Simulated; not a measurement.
**Geometry relaxation, with input and output: Ta (part 2 of 3)**

Ta (2 atoms in the cell); DFT PBE, scalar-relativistic, plane waves, PAW, spin-polarised; cutoff 420 eV, 1×1×14 k-mesh, Gaussian smearing of 0.05 eV, collinear spins. The structure derives from an entry of the Crystallography Open Database. It belongs to a series of runs on one base structure; here: zigzag chain of atoms.

Geometry of the input (Å; fractional positions):
```
10.2000  0.0000  0.0000
0.0000  9.3000  0.0000
0.0000  0.0000  4.6561
Ta 0.4429  0.5000  0.0000
Ta 0.5571  0.5000  0.5000
```

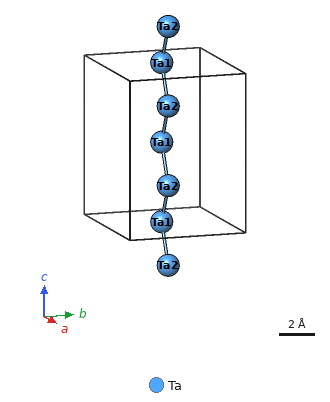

Fig. 1: The geometry at step 1 of the log (ball-and-stick view of the 2 repeat of the cell, with the vacuum cut short, seen slightly off an axis; bonded neighbours outside the cell are drawn too; atoms are numbered from 1 in the order of the input).

## Output, continued
```
relax step   3: F+E_penalty+E_count = -19854.96087874 eV  Δ(F+E_penalty+E_count) = -3.415e-1 eV  max|allowed force component| = 4.524e-1 eV/Å  Δτ_max = 0.1178 Å  P = -0.417 GPa  Ω = 418.071 Å³  energy of the carried Pulay correction = +5.659e-4 eV  fix = [a, b, alpha, beta, gamma]  reactions: a +0.159, b -0.029 GPa  (12 SCF iters, dr2 threshold 2.00e-7 eV, accepted)
SCF 4 converged in 10 iterations: F = -19854.970145 eV  dr2 = 5.49e-10
relax step   4: F+E_penalty+E_count = -19854.97014482 eV  Δ(F+E_penalty+E_count) = -9.266e-3 eV  max|allowed force component| = 4.066e-1 eV/Å  Δτ_max = 0.1960 Å  P = -0.808 GPa  Ω = 398.222 Å³  energy of the carried Pulay correction = +1.066e-3 eV  fix = [a, b, alpha, beta, gamma]  reactions: a -0.228, b -0.014 GPa  (10 SCF iters, dr2 threshold 2.00e-7 eV, accepted)
SCF 5 converged in 10 iterations: F = -19855.267906 eV  dr2 = 1.83e-10
relax step   5: F+E_penalty+E_count = -19855.26790620 eV  Δ(F+E_penalty+E_count) = -2.978e-1 eV  max|allowed force component| = 4.384e-1 eV/Å  Δτ_max = 0.0721 Å  P = -0.760 GPa  Ω = 376.138 Å³  energy of the carried Pulay correction = +1.652e-3 eV  fix = [a, b, alpha, beta, gamma]  reactions: a +0.302, b -0.014 GPa  (10 SCF iters, dr2 threshold 2.00e-7 eV, accepted)
SCF 6 converged in 12 iterations: F = -19855.777259 eV  dr2 = 1.02e-11
relax step   6: F+E_penalty+E_count = -19855.77725891 eV  Δ(F+E_penalty+E_count) = -5.094e-1 eV  max|allowed force component| = 1.097e0 eV/Å  Δτ_max = 0.1475 Å  P = -2.013 GPa  Ω = 354.603 Å³  energy of the carried Pulay correction = +2.254e-3 eV  fix = [a, b, alpha, beta, gamma]  reactions: a -0.851, b -0.010 GPa  (12 SCF iters, dr2 threshold 2.00e-7 eV, accepted)
SCF 7 converged in 14 iterations: F = -19856.488645 eV  dr2 = 1.76e-11
relax step   7: F+E_penalty+E_count = -19856.48864500 eV  Δ(F+E_penalty+E_count) = -7.114e-1 eV  max|allowed force component| = 1.007e-1 eV/Å  Δτ_max = 0.0015 Å  P = -1.722 GPa  Ω = 333.048 Å³  energy of the carried Pulay correction = +2.891e-3 eV  fix = [a, b, alpha, beta, gamma]  reactions: a -0.022, b -0.026 GPa  (14 SCF iters, dr2 threshold 2.00e-7 eV, accepted)
SCF 8 converged in 9 iterations: F = -19857.114789 eV  dr2 = 6.85e-10
relax step   8: F+E_penalty+E_count = -19857.11478913 eV  Δ(F+E_penalty+E_count) = -6.261e-1 eV  max|allowed force component| = 6.003e-1 eV/Å  Δτ_max = 0.0404 Å  P = -1.683 GPa  Ω = 311.531 Å³  energy of the carried Pulay correction = +3.562e-3 eV  fix = [a, b, alpha, beta, gamma]  reactions: a -0.507, b -0.030 GPa  (9 SCF iters, dr2 threshold 2.00e-7 eV, accepted)
SCF 9 converged in 11 iterations: F = -19857.555132 eV  dr2 = 6.68e-12
relax step   9: F+E_penalty+E_count = -19857.55513190 eV  Δ(F+E_penalty+E_count) = -4.403e-1 eV  max|allowed force component| = 1.599e0 eV/Å  Δτ_max = 0.0164 Å  P = -0.175 GPa  Ω = 290.013 Å³  energy of the carried Pulay correction = +4.274e-3 eV  fix = [a, b, alpha, beta, gamma]  reactions: a +1.757, b -0.035 GPa  (11 SCF iters, dr2 threshold 2.00e-7 eV, accepted)
SCF 10 converged in 8 iterations: F = -19857.906584 eV  dr2 = 5.93e-10
relax step  10: F+E_penalty+E_count = -19857.90658399 eV  Δ(F+E_penalty+E_count) = -3.515e-1 eV  max|allowed force component| = 2.394e0 eV/Å  Δτ_max = 0.0284 Å  P = +0.630 GPa  Ω = 270.725 Å³  energy of the carried Pulay correction = +4.947e-3 eV  fix = [a, b, alpha, beta, gamma]  reactions: a +2.858, b -0.040 GPa  (8 SCF iters, dr2 threshold 2.00e-7 eV, accepted)
SCF 11 converged in 10 iterations: F = -19857.986030 eV  dr2 = 6.67e-11
relax step  11: F+E_penalty+E_count = -19857.98602965 eV  Δ(F+E_penalty+E_count) = -7.945e-2 eV  max|allowed force component| = 2.961e-1 eV/Å  Δτ_max = 0.1273 Å  P = +0.174 GPa  Ω = 249.582 Å³  energy of the carried Pulay correction = +5.728e-3 eV  fix = [a, b, alpha, beta, gamma]  reactions: a -0.303, b -0.045 GPa  (10 SCF iters, dr2 threshold 2.00e-7 eV, accepted)
SCF 12 converged in 11 iterations: F = -19858.068452 eV  dr2 = 1.38e-10
relax step  12: F+E_penalty+E_count = -19858.06845165 eV  Δ(F+E_penalty+E_count) = -8.242e-2 eV  max|allowed force component| = 1.053e0 eV/Å  Δτ_max = 0.0156 Å  P = -0.484 GPa  Ω = 259.030 Å³  energy of the carried Pulay correction = +5.374e-3 eV  fix = [a, b, alpha, beta, gamma]  reactions: a -1.271, b -0.044 GPa  (11 SCF iters, dr2 threshold 2.00e-7 eV, accepted)
SCF 13 converged in 10 iterations: F = -19857.837099 eV  dr2 = 1.02e-10
relax step  13: F+E_penalty+E_count = -19857.83709875 eV  Δ(F+E_penalty+E_count) = +2.314e-1 eV  max|allowed force component| = 8.602e-1 eV/Å  Δτ_max = 0.0928 Å  P = -0.707 GPa  Ω = 280.584 Å³  energy of the carried Pulay correction = +4.599e-3 eV  fix = [a, b, alpha, beta, gamma]  (10 SCF iters, dr2 threshold 2.00e-7 eV, rejected (line search))
SCF 14 converged in 13 iterations: F = -19858.103631 eV  dr2 = 8.92e-13
relax step  14: F+E_penalty+E_count = -19858.10363137 eV  Δ(F+E_penalty+E_count) = -3.518e-2 eV  max|allowed force component| = 2.606e-1 eV/Å  Δτ_max = 0.0301 Å  P = -0.229 GPa  Ω = 261.745 Å³  energy of the carried Pulay correction = +5.273e-3 eV  fix = [a, b, alpha, beta, gamma]  reactions: a -0.204, b -0.044 GPa  (13 SCF iters, accepted)
SCF 15 converged in 10 iterations: F = -19858.106469 eV  dr2 = 5.68e-10
relax step  15: F+E_penalty+E_count = -19858.10646857 eV  Δ(F+E_penalty+E_count) = -2.837e-3 eV  max|allowed force component| = 4.050e-2 eV/Å  Δτ_max = 0.0056 Å  P = -0.049 GPa  Ω = 261.163 Å³  energy of the carried Pulay correction = +5.295e-3 eV  fix = [a, b, alpha, beta, gamma]  reactions: a +0.078, b -0.044 GPa  (10 SCF iters, dr2 threshold 2.00e-7 eV, accepted)
SCF 16 converged in 10 iterations: F = -19858.106687 eV  dr2 = 3.52e-11
relax step  16: F+E_penalty+E_count = -19858.10668687 eV  Δ(F+E_penalty+E_count) = -2.183e-4 eV  max|allowed force component| = 5.300e-2 eV/Å  Δτ_max = 0.0018 Å  P = +0.027 GPa  Ω = 260.216 Å³  energy of the carried Pulay correction = +5.330e-3 eV  fix = [a, b, alpha, beta, gamma]  reactions: a +0.063, b -0.044 GPa  (10 SCF iters, dr2 threshold 1.02e-7 eV, accepted)
SCF 17 converged in 10 iterations: F = -19858.106849 eV  dr2 = 5.84e-11
relax step  17: F+E_penalty+E_count = -19858.10684869 eV  Δ(F+E_penalty+E_count) = -1.618e-4 eV  max|allowed force component| = 8.561e-4 eV/Å  Δτ_max = 0.0021 Å  P = +0.029 GPa  Ω = 260.553 Å³  energy of the carried Pulay correction = +5.317e-3 eV  fix = [a, b, alpha, beta, gamma]  reactions: a +0.132, b -0.044 GPa  (10 SCF iters, dr2 threshold 1.76e-7 eV, accepted)
Basis set: ecut = 420 eV, 5129 PW (Γ), exchange–correlation on 144×128×40 points (8 copies of the dense FFT grid, shifted against one another)
Initial wavefunctions: pseudopotential atomic-orbital guess (no wavefunctions were taken with the density)
iter 1 solved again at ethr=9.21e-8 eV; its pass at ethr=3.10e-3 eV (dr2=2.39e-5 eV) is discarded
SCF iter   1: F=—  HF=-19858.105749 eV  |F-HF|=—  |Δ(HF+E_count)|=         —  Δρ=2.24e-5 (↑2.24e-5 ↓2.24e-5)  dr2=5.92e-7  dr2_m=8.32e-13  M=-0.000 μB ∫|m|=0.000 μB  β_m=0.65  ethr=9.21e-8  ⟨swp⟩=4.0  Hψ=2516  notcnv=0
preconditioner: auto → Resta (q_TF=auto, 1.858 Å⁻¹)  ε∞=5.1  [insulator: Δε(μ)=0.591 eV  Ē_g=3.572 eV  σ=0.050 eV  W_gap=0.53  n_scr=26 (ndim 8)  ℏωp=7.3 eV  f_vac=0.654  D(μ)=3.78/eV (n_scr^D=20)  ε∞_Penn≈5.1  vacuum switching on, ρ_ref=9.3e-4 e/Å³]
spin=Collinear: Resta preconditioning applied to the charge; magnetization (m = ρ↑ − ρ↓) channel mixes plain (no charge-response kernel on spin).
SCF iter   2: F=—  HF=-19858.105798 eV  |F-HF|=—  |Δ(HF+E_count)|=   4.90e-5  Δρ=8.19e-6 (↑8.19e-6 ↓8.19e-6)  dr2=7.70e-8  dr2_m=6.53e-13  M=-0.000 μB ∫|m|=0.000 μB  β_m=0.65  ethr=2.28e-9  ⟨swp⟩=2.6  Hψ=465  notcnv=0
SCF iter   3: F=—  HF=-19858.105799 eV  |F-HF|=—  |Δ(HF+E_count)|=   2.70e-7  Δρ=4.31e-7 (↑4.29e-7 ↓4.31e-7)  dr2=8.66e-10  dr2_m=5.11e-13  M=-0.000 μB ∫|m|=0.000 μB  β_m=0.74  ethr=2.96e-10  ⟨swp⟩=2.9  Hψ=502  notcnv=0
SCF iter   4: F=—  HF=-19858.105799 eV  |F-HF|=—  |Δ(HF+E_count)|=  8.37e-10  Δρ=8.81e-8 (↑8.26e-8 ↓8.81e-8)  dr2=9.46e-11  dr2_m=5.96e-13  M=-0.000 μB ∫|m|=0.000 μB  β_m=0.84  ethr=3.33e-12  ⟨swp⟩=2.8  Hψ=526  notcnv=0
SCF iter   5: F=—  HF=-19858.105799 eV  |F-HF|=—  |Δ(HF+E_count)|=   1.43e-9  Δρ=2.31e-8 (↑1.82e-8 ↓2.31e-8)  dr2=7.15e-12  dr2_m=5.09e-13  M=-0.000 μB ∫|m|=0.000 μB  β_m=0.92  ethr=1.00e-12  ⟨swp⟩=2.5  Hψ=388  notcnv=0
SCF iter   6: F=-19858.105799 eV  HF=-19858.105799 eV  |F-HF|=1.09e-11  |Δ(HF+E_count)|=  1.09e-11  Δρ=1.19e-8 (↑1.19e-8 ↓1.14e-8)  dr2=1.10e-12  dr2_m=2.27e-13  M=-0.000 μB ∫|m|=0.000 μB  ethr=1.00e-12  ⟨swp⟩=5.5  Hψ=1301  notcnv=0
the starting moments were not kept: the SCF closed with an absolute magnetisation of 4.1e-5 μB, where they sum to 3 μB in size (2 sites). That is at most 0.1 of that sum.
SCF 18 converged in 6 iterations: F = -19858.105799 eV  dr2 = 1.10e-12
relax step  18: F+E_penalty+E_count = -19858.10579876 eV  Δ(F+E_penalty+E_count) = +1.050e-3 eV  max|allowed force component| = 1.373e-3 eV/Å  Δτ_max = 0.0000 Å  P = +0.026 GPa  Ω = 260.553 Å³  fix = [a, b, alpha, beta, gamma]  reactions: a +0.130, b -0.046 GPa  stress off target by 5.04e-3 GPa on what of the cell is left free  SCF on the basis re-selected at this cell (its energy is not comparable with the rows above)  (6 SCF iters)
basis re-selected at this cell: Δ(F+E_penalty+E_count) = +1.050e-3 eV, ΔP = -0.003 GPa vs the last step (what re-selecting the basis moved, of the pressure what is left beyond the Pulay correction that the steps carried, after the strain that the cell walked since its last selection, with what the two solves' SCF thresholds leave and, on support functions, any second-order correction that the steps lacked; it is no measure of the basis error at this ecutwfc). The dense FFT grid was sized anew with the basis: this SCF ran on 72×64×20 points, the steps before it on 72×64×32, so part of this shift can come from that change (see relax.cell in the input reference). This SCF's stress stands 5.04e-3 GPa from its target on what of the cell is left free (relax.cell.stress_tol is 3.00e-2 GPa) and its largest allowed force component is 1.37e-3 eV/Å (relax.f_tol is 1.00e-2 eV/Å): within both
WARN: The output density's exchange-correlation potential varies sharply where the density is thin. Do not read a vacuum level from v_tot or v_xc, or from such a field of the output density. On a cell that repeats whose density bears no net charge and no dipole along the vacuum's axis use v_es (v_loc + v_h of the components); under efield.dipole_correction with no amplitude use v_es + v_field, which holds any external_charges[].barrier, or the levels of the report's work_function block, which leave it out; under a non-zero efield.amplitude the vacuum is tilted and has no level; on a cell that repeats and bears such a dipole with no correction it is tilted too, and efield.dipole_correction with no amplitude gives each side of its ramp a level where efield: is served; in a cell that repeats whose density bears a net charge (total_charge, or a fill off its count) it is curved and has none; of a slab under crystal.periodic whose density bears no net charge use v_es, which has a level on each side, short of where the two are joined; of another it falls or rises all the way out and has none; of a slab beside external_charges read slab_vacuum_level instead, which it has where they leave it neutral. The grid or the basis barely resolves most such structure, and the values can differ between equally converged runs; as a rule a tighter scf.convergence.dr2_threshold does not remove it. Where the density itself ripples (under the LDA too) a higher basis.ecutwfc lessens it. The files hold the spikes' plane waves up to the density's cutoff. Files: v_tot_of_output_density and the like, and their columns of v_z.tsv (output.write_potential); v_xc_of_output_density and the like, and their columns of v_comp_z.tsv (output.write_potential_components). Measured: with its Gaussian average of σ = 0.25 Å subtracted twice, the exchange-correlation potential is over 0.1 eV at 6598 of the grid points where the equally averaged density (valence and model cores) is under 1e-3 e/Å³, and 0.991 eV at the most among them, at an averaged density of 3.9e-6 e/Å³. The input density's (outcome.potential() and, of a run that writes arrays, v_tot and v_xc) is over 0.1 eV, so measured, at 6598 points of its own thin density, 0.987 eV at the most. See output.write_potential in the manual, Limitations
SCF converged after 6 iterations
Magnetization: -0.0000 μB (13.0000 up, 13.0000 down)
Absolute magnetization: 0.0000 μB (∫|ρ↑−ρ↓|, with the PAW one-centre terms)
Spin contamination: 0.0000 ħ² per cell (⟨S²⟩ above its minimum at these occupations)
Per-site moments (μB) at R_I (Å): [(-8.989582302101457e-6, 1.0337423661259102), (-8.989582302059044e-6, 1.0337423661259102)]
Free energy (F): -19858.105799 eV
Harris-Foulkes:  -19858.105799 eV  (|F-HF|=1.09e-11)
Internal energy: -19858.101074 eV  (E = F + TS)
E sigma→0 (E₀):  -19858.103437 eV
Entropy (-TS):   -0.004724 eV (-2.362 meV/atom)
Fermi energy:    -0.733217 eV
--- Per-component energies (eV) ---
  E_band       = -718.652894
  E_kinetic    = 726.615109
  E_local      = -6384.621716  (includes V_loc(G=0)·N_el)
  E_nonlocal   = 33.782712
  E_hartree    = 2765.363504
  E_xc         = -430.880785
  E_vxc        = -399.928636  (∫ρ·V_xc dr)
  E_paw        = -16793.310573  (= ΣΔE_a)
  E_vpaw       = -225.227707  (= ΣTr[D̂ρ^β])
  E_aug_tail   = 0.000311  (compensation charges beyond the density's cutoff)
  E_ewald      = 224.950363
  E_smearing   = -0.004724  (= −TS)
  E_closure    = 0.000000  (closes the sum)
  Σ components = -19858.105799   (vs F -19858.105799, Δ=0.00e0)
--- Forces (eV/Å), atoms counted from 1 ---
  atom   1  Ta    -0.00137304     0.00000000    -0.00000000
  atom   2  Ta     0.00137304    -0.00000000     0.00000000
  max |Σ_I F_I| component: 2.17e-19 eV/Å
--- Stress (GPa, compression-positive) ---
        0.130002      -0.000000       0.000000
       -0.000000      -0.046371      -0.000000
        0.000000      -0.000000      -0.005038
  P = ⅓ Tr σ = 0.0262 GPa (0.262 kbar)
--- Band table (eV; the first three rows and the last of 16) ---
  k-point 0 ↑: bands = ["-68.5659", "-68.3335", "-35.8574", "-35.2144", "-34.9238", "-34.6250", "-34.3151", "-34.1156", "-5.6369", "-4.7731", "-2.1803", "-1.6887", "-1.1666", "-0.1448", "0.4208", "0.4631", "0.5744", "0.8425", "1.7561"]
  k-point 1 ↑: bands = ["-68.5589", "-68.3322", "-35.8446", "-35.2047", "-34.9211", "-34.7270", "-34.2789", "-34.1713", "-5.4231", "-4.5094", "-2.1501", "-1.5935", "-1.3133", "-0.0246", "0.2943", "0.3301", "0.4430", "1.2385", "1.5998"]
  k-point 2 ↑: bands = ["-68.5391", "-68.3291", "-35.8116", "-35.1768", "-34.9493", "-34.9140", "-34.3193", "-34.2410", "-4.8246", "-3.7498", "-2.0846", "-1.7366", "-1.3240", "-0.1119", "0.2975", "0.3353", "0.3745", "1.0925", "1.7568"]
  k-point 7 ↓: bands = ["-68.3663", "-68.3663", "-35.8905", "-35.8905", "-34.9414", "-34.9414", "-34.5787", "-34.5787", "-3.1754", "-3.1754", "-2.5388", "-2.5388", "0.6112", "0.6112", "1.4342", "1.4342", "1.7540", "1.7540", "4.2645"]
--- Relaxed structure (17 steps of the walk, 16 accepted, 1 SCFs on fresh bases) ---
  F+E_penalty+E_count = -19858.10579876 eV   max|allowed force component| = 1.373e-3 eV/Å   (the final SCF, on the basis selected at the relaxed cell)
  cell:  # Å, volume = 260.5526 Å³
    - [10.2, 9.25247162443147e-129, 2.3139820471855397e-127]
    - [8.436077069334578e-129, 9.3, -1.157211161669466e-128]
    - [1.056294906096858e-127, -5.793687111016294e-129, 2.7467071916564145]
  atoms:
    - { symbol: Ta, position: [0.3972440168834461, 0.5, 0.0] }
    - { symbol: Ta, position: [0.6027559831165539, 0.5, 0.5] }
--- Löwdin populations: 2 sites ---
  site symbol       q [e]    m [muB]
     0     Ta     12.9523    -0.0000
     1     Ta     12.9523    -0.0000
  spilling = 0.003667 (of n_electrons = 26.000000)
```

## Trajectory as extended XYZ (Å, eV, eV/Å), 18 frames, from step=1 to step=18
```
2
Lattice="10.2000 0.0000 0.0000 0.0000 9.3000 0.0000 0.0000 0.0000 4.6561" Properties=species:S:1:pos:R:3:forces:R:3 step=1 energy=-19854.48162 pressure_GPa=-1.42
Ta    4.5180    4.6500    0.0000    1.3780   0.0000   0.0000
Ta    5.6820    4.6500    2.3281   -1.3780   0.0000   0.0000
2
Lattice="10.2000 0.0000 0.0000 0.0000 9.3000 0.0000 0.0000 0.0000 4.4605" Properties=species:S:1:pos:R:3:forces:R:3 step=2 energy=-19854.61941 pressure_GPa=0.22
Ta    4.7149    4.6500    0.0000   -0.9216   0.0000   0.0000
Ta    5.4851    4.6500    2.2302    0.9216   0.0000   0.0000
2
Lattice="10.2000 0.0000 0.0000 0.0000 9.3000 0.0000 0.0000 0.0000 4.4072" Properties=species:S:1:pos:R:3:forces:R:3 step=3 energy=-19854.96088 pressure_GPa=-0.42
Ta    4.5971    4.6500    0.0000   -0.4524   0.0000   0.0000
Ta    5.6029    4.6500    2.2036    0.4524   0.0000   0.0000
2
Lattice="10.2000 0.0000 0.0000 0.0000 9.3000 0.0000 0.0000 0.0000 4.1980" Properties=species:S:1:pos:R:3:forces:R:3 step=4 energy=-19854.97014 pressure_GPa=-0.81
Ta    4.4011    4.6500    0.0000    0.4066   0.0000   0.0000
Ta    5.7989    4.6500    2.0990   -0.4066   0.0000   0.0000
2
Lattice="10.2000 0.0000 0.0000 0.0000 9.3000 0.0000 0.0000 0.0000 3.9652" Properties=species:S:1:pos:R:3:forces:R:3 step=5 energy=-19855.26791 pressure_GPa=-0.76
Ta    4.3290    4.6500    0.0000   -0.4384   0.0000   0.0000
Ta    5.8710    4.6500    1.9826    0.4384   0.0000   0.0000
2
Lattice="10.2000 0.0000 0.0000 0.0000 9.3000 0.0000 0.0000 0.0000 3.7382" Properties=species:S:1:pos:R:3:forces:R:3 step=6 energy=-19855.77726 pressure_GPa=-2.01
Ta    4.1815    4.6500    0.0000    1.0975   0.0000   0.0000
Ta    6.0185    4.6500    1.8691   -1.0975   0.0000   0.0000
2
Lattice="10.2000 0.0000 0.0000 0.0000 9.3000 0.0000 0.0000 0.0000 3.5109" Properties=species:S:1:pos:R:3:forces:R:3 step=7 energy=-19856.48865 pressure_GPa=-1.72
Ta    4.1800    4.6500    0.0000    0.1007   0.0000   0.0000
Ta    6.0200    4.6500    1.7555   -0.1007   0.0000   0.0000
2
Lattice="10.2000 0.0000 0.0000 0.0000 9.3000 0.0000 0.0000 0.0000 3.2841" Properties=species:S:1:pos:R:3:forces:R:3 step=8 energy=-19857.11479 pressure_GPa=-1.68
Ta    4.1396    4.6500    0.0000    0.6003   0.0000   0.0000
Ta    6.0604    4.6500    1.6421   -0.6003   0.0000   0.0000
2
Lattice="10.2000 0.0000 0.0000 0.0000 9.3000 0.0000 0.0000 0.0000 3.0573" Properties=species:S:1:pos:R:3:forces:R:3 step=9 energy=-19857.55513 pressure_GPa=-0.17
Ta    4.1560    4.6500    0.0000   -1.5986   0.0000   0.0000
Ta    6.0440    4.6500    1.5286    1.5986   0.0000   0.0000
2
Lattice="10.2000 0.0000 0.0000 0.0000 9.3000 0.0000 0.0000 0.0000 2.8539" Properties=species:S:1:pos:R:3:forces:R:3 step=10 energy=-19857.90658 pressure_GPa=0.63
Ta    4.1276    4.6500    0.0000   -2.3945   0.0000   0.0000
Ta    6.0724    4.6500    1.4270    2.3945   0.0000   0.0000
2
Lattice="10.2000 0.0000 0.0000 0.0000 9.3000 0.0000 0.0000 0.0000 2.6311" Properties=species:S:1:pos:R:3:forces:R:3 step=11 energy=-19857.98603 pressure_GPa=0.17
Ta    4.0003    4.6500    0.0000    0.2961   0.0000   0.0000
Ta    6.1997    4.6500    1.3155   -0.2961   0.0000   0.0000
2
Lattice="10.2000 0.0000 0.0000 0.0000 9.3000 0.0000 0.0000 0.0000 2.7307" Properties=species:S:1:pos:R:3:forces:R:3 step=12 energy=-19858.06845 pressure_GPa=-0.48
Ta    4.0160    4.6500    0.0000    1.0531   0.0000   0.0000
Ta    6.1840    4.6500    1.3653   -1.0531   0.0000   0.0000
2
Lattice="10.2000 0.0000 0.0000 0.0000 9.3000 0.0000 0.0000 0.0000 2.9579" Properties=species:S:1:pos:R:3:forces:R:3 step=13 energy=-19857.83710 pressure_GPa=-0.71 accepted=F
Ta    4.1087    4.6500    0.0000   -0.8602   0.0000   0.0000
Ta    6.0913    4.6500    1.4789    0.8602   0.0000   0.0000
2
Lattice="10.2000 0.0000 0.0000 0.0000 9.3000 0.0000 0.0000 0.0000 2.7593" Properties=species:S:1:pos:R:3:forces:R:3 step=14 energy=-19858.10363 pressure_GPa=-0.23
Ta    4.0460    4.6500    0.0000    0.2606   0.0000   0.0000
Ta    6.1540    4.6500    1.3796   -0.2606   0.0000   0.0000
2
Lattice="10.2000 0.0000 0.0000 0.0000 9.3000 0.0000 0.0000 0.0000 2.7531" Properties=species:S:1:pos:R:3:forces:R:3 step=15 energy=-19858.10647 pressure_GPa=-0.05
Ta    4.0516    4.6500    0.0000    0.0405   0.0000   0.0000
Ta    6.1484    4.6500    1.3766   -0.0405   0.0000   0.0000
2
Lattice="10.2000 0.0000 0.0000 0.0000 9.3000 0.0000 0.0000 0.0000 2.7432" Properties=species:S:1:pos:R:3:forces:R:3 step=16 energy=-19858.10669 pressure_GPa=0.03
Ta    4.0498    4.6500    0.0000    0.0530   0.0000   0.0000
Ta    6.1502    4.6500    1.3716   -0.0530   0.0000   0.0000
```

The PBE cell relaxation behind this (2 atoms in its input) took 2.6 min (wall time) on 2 threads of AMD EPYC 7R43 (Zen 3), with a peak memory of 0.71 GiB. The command was `dft run input.yaml --threads 2 --pin off --max-ram 5120MiB --backend cpu --events-out ev --progress --plain --runs-dir out`. The host was shared with other jobs. The program was a development build.
